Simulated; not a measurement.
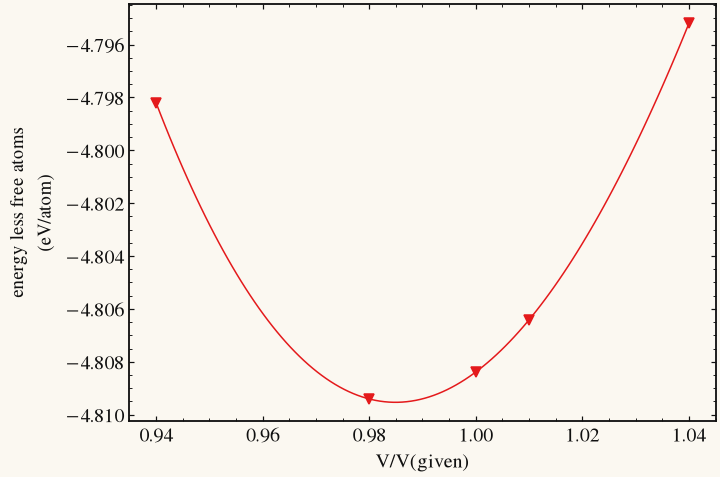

The figure shows the energy less free atoms against V/V(given).

Method: periodic Kohn-Sham DFT of a crystal at fixed atoms, scaled to the stated factor times the given cell; pressure positive in compression, energy less spherical unpolarised free atoms. Level: PBEsol, no spin-orbit coupling.

Q: For which of these solids was it computed?
A. NaHg₂, P6/mmm (No. 191), 23.6 Å³/atom
B. LaPb₃, Pm-3m (No. 221), 29.5 Å³/atom
C. TlPd₃, I4/mmm (No. 139), 16.1 Å³/atom

A: B, LaPb₃: energy less free atoms from −4.8094 eV/atom to −4.7952 eV/atom, V0 29.08 Å³/atom, B0 55.4 GPa. The others give: TlPd₃, energy less free atoms from −4.2208 eV/atom to −4.1949 eV/atom; NaHg₂, energy less free atoms from −1.1087 eV/atom to −1.1007 eV/atom, V0 23.48 Å³/atom, B0 31.2 GPa.

For LaPb₃, limits of the calculation: no spin-orbit coupling on heavy atoms.

For NaHg₂, limits of the calculation: no spin-orbit coupling on heavy atoms; the atomic fractions, and in a volume scan the shape, are frozen while scaling, which makes layered, chain and framework solids too stiff.

For TlPd₃, limits of the calculation: no spin-orbit coupling on heavy atoms; the atomic fractions, and in a volume scan the shape, are frozen while scaling, which makes layered, chain and framework solids too stiff.

Timing: 14 timed runs behind this (inputs of 3 to 4 atoms) took 54 s to 6.9 min of wall time each (median 66 s), on one thread of Arm Neoverse V1. Launch command: `dft run input.yaml --threads 1 --pin off --max-ram 4096MiB --backend cpu --events-out ev --progress --plain --runs-dir out`. The hosts were shared with other jobs. The program was a development build.
